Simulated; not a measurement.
System: rocksalt BaO, space group Fm-3m (No. 225), 2 atoms in the primitive cell, relaxed with r2SCAN; cubic a = 5.544 Å. Starting point: PBE, built-in PAW set, no spin polarisation, no spin-orbit coupling, 6×6×6 k mesh, 420 eV cutoff, fixed occupations. Many-body step: G0W0 with empty bands 127, screening cutoff 120 eV and frequency treatment contour deformation.

In PBE the smallest gap over these k points is 2.05 eV, with direct gaps of 2.05 eV at X, 2.81 eV at (0.00, 0.33, 0.33) and 4.03 eV at Γ.

What does G0W0 give?

Over the k points that were corrected, the smallest gap goes from 2.05 eV in PBE (direct at X) to 3.12 eV in G0W0 (direct at X), a change of +1.07 eV (+52 %). Counted from the valence top, the lowest empty level moves by +1.07 eV at X, +1.12 eV at (0.00, 0.33, 0.33) and +1.09 eV at Γ; over the 11 points that were corrected the shifts run from +1.07 to +1.39 eV: a spread of 0.32 eV on a mean of 1.23 eV, so one scissor shift describes this level only roughly. The quasiparticle weight (renormalisation factor) lies between 0.72 and 0.83 for the top filled and first empty levels.

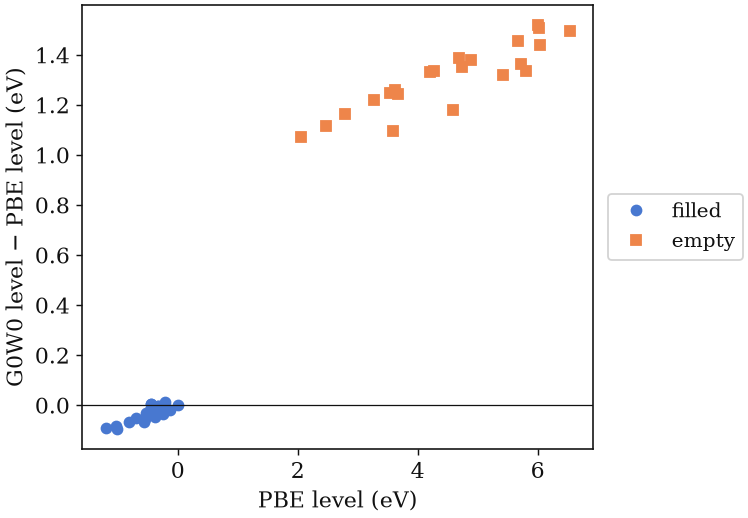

Change of each level from PBE to G0W0 against its PBE energy, both sets counted from their own valence top.

```
           k point  PBE direct gap (eV)  G0W0 direct gap (eV)
                 X                 2.05                  3.12
(0.00, 0.33, 0.33)                 2.81                  3.93
                 Γ                 4.03                  5.12
```

Spin-orbit coupling is left out, which matters for Ba. The k mesh is thin for GW. Bands, cutoffs and mesh are finite, so these values aren't at the basis limit.

Cost: the run behind this (2 atoms in its input) took 82 s of wall time on one NVIDIA H100 GPU, with 2 threads of AMD EPYC 7R13 (Zen 3). The host was shared, so the time is rough. The program was a development build.
